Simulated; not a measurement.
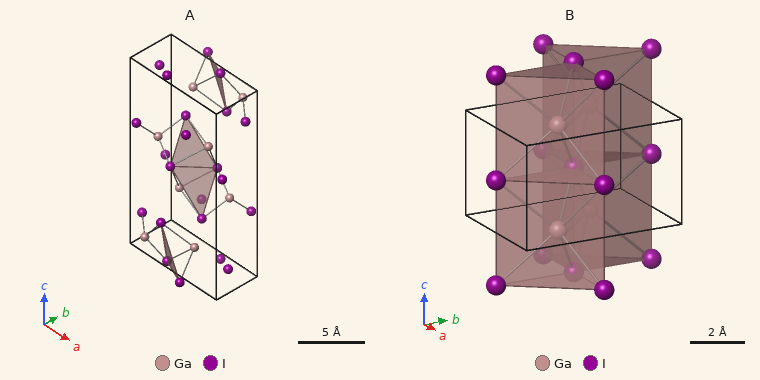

Two structures of Ga₂I₃, each relaxed to rest (conventional cells in solid outline, small ones repeated, not to one scale). Method: DFT PBE, scalar-relativistic, plane waves, PAW, without spin polarisation.

**Name structures A and B.**

A: 20 atoms a cell on a primitive monoclinic lattice, P2_1/c. B: 5 atoms a cell on a primitive hexagonal lattice, P6/mmm.

**Which form lies lower?**

A is lower, by 166 meV/atom at this level of theory (energies at zero smearing). Volumes: A 43.6, B 47.4 Å³/atom.

One or both may be structure types tried for this composition rather than known phases.

Of two timed runs behind this (PBE cell relaxation), the shorter took 85 s of wall time and the longer 13 min, on 1 to 4 threads of AMD EPYC 7R43 (Zen 3) or Intel Xeon 6975P-C (Granite Rapids). Shared hosts; development build.
